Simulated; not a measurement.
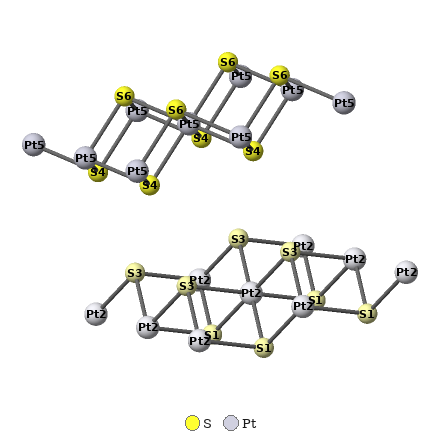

Two computed energy maps of cells of PtS₂. The picture above is the structure of the first map (first grid point; the lower layer is drawn fainter).

Map 1

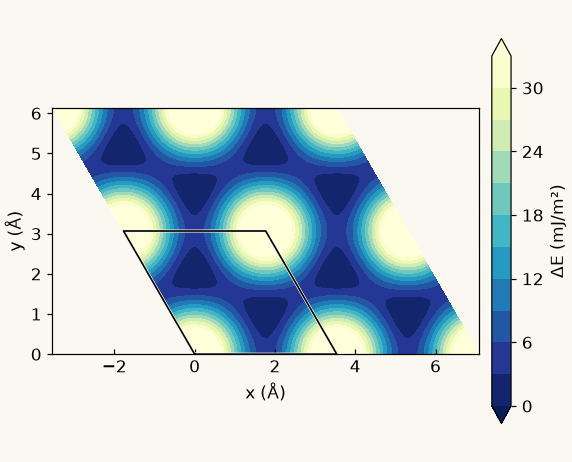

A bilayer of two PtS₂ sheets (1T type), the upper one turned by 180 degrees about the normal (6 atoms in the cell). The upper layer of a bilayer is slid over the lower one; relaxed at each slide: nothing; the origin of the map has S4 above S3; the distance between the facing planes is held at 3.64 Å. Places are given modulo a cell vector. The map is drawn in real space over the plane of the slide. The scan uses a 6 × 6 grid; 7 points were computed and 29 follow by symmetry. All energies are given in mJ/m² relative to the lowest grid point. At a held distance the lowest stacking need not be the one that binds best once the distance relaxes. This map comes from an electronic-structure code, DFT PBE+D3(BJ), scalar-relativistic, plane waves, PAW. Settings: cutoff 420 eV, k-mesh 9×9×1, gaussian smearing 0.05 eV, no spin polarisation.

Drawn: filled contours, the outline of one cell of the 2 × 2 shown, one colour for all values above the top of the scale. Between grid points the surface is interpolated.

Map 2

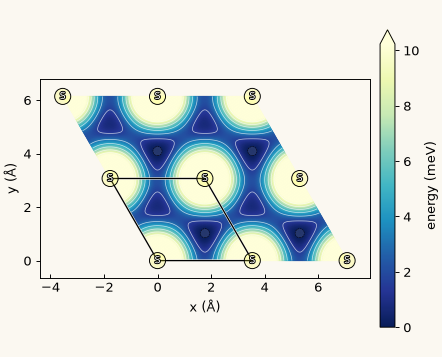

CO on a two-dimensional sheet of PtS₂ (1T type) (3 atoms of substrate and one adsorbate in a 1 × 1 cell). 
- CO (O end down) is moved over the surface cell at a fixed height above a rigid substrate; the origin of the map has the adsorbate above S3; the height is held at 3.40 Å.
- Places are given modulo a cell vector. The map is drawn in real space over the plane of the surface.
- The scan uses a 6 × 6 grid; 10 points were computed and 26 follow by symmetry.
- Energies: meV, counted from the lowest grid point.
- With one adsorbate in each 1 × 1 cell, its nearest image is 3.5 Å away, so neighbouring adsorbates interact. At a fixed height the lowest place need not be the adsorption site.
- The calculation used an electronic-structure code, DFT PBE+D3(BJ), scalar-relativistic, plane waves, PAW. Settings: cutoff 420 eV, k-mesh 9×9×1, gaussian smearing 0.05 eV, no spin polarisation.

The picture shows a smooth colour map with a few white contour lines, labelled circles for the atoms of the top layer and small ones for the second layer, the outline of one cell of the 2 × 2 shown, one colour for all values above the top of the scale. Between grid points the surface is interpolated.

> Summarise the maps one by one.

Map 1: The lowest grid point is at (2/6, 4/6) of the cell vectors; the map holds 2 wells of about this depth. The highest grid point, (0/6, 0/6) of the cell vectors, lies 46.1 mJ/m² above the lowest. On the interpolated surface the easiest way out of the lowest well to a well of about the same depth near (4/6, 2/6) of the cell vectors passes a barrier of about 4.1 mJ/m². Facing atoms of the upper layer at the lowest point: S above S of a deeper plane, the Pt behind them above S; at the highest: S above S, the Pt behind them above Pt.
Map 2: The lowest grid point is at a threefold hollow over a second-layer Pt atom, (4/6, 2/6) of the cell vectors. A higher local minimum lies near a threefold hollow over a third-layer S atom, (2/6, 4/6) of the cell vectors (0.8 meV above the lowest at that grid point). The highest grid point, the top site over a surface S atom, (0/6, 0/6) of the cell vectors, lies 20.4 meV above the lowest. On the interpolated surface the easiest way out of the lowest well to the well at a threefold hollow over a third-layer S atom, (2/6, 4/6) of the cell vectors passes a barrier of about 2.1 meV.

PAW datasets: the set soft_1.

Time and hardware: of two timed runs behind this (inputs of 5 to 6 atoms), the shorter took 1.9 min of wall time and the longer 3 min, on one thread of Arm Neoverse V2 or Intel Xeon 6975P-C (Granite Rapids). Launch command: `dft run input.yaml --threads 1 --pin off --max-ram 3072MiB --backend cpu --events-out ev --progress --plain --runs-dir out`. The hosts were shared with other jobs. The program was a development build.
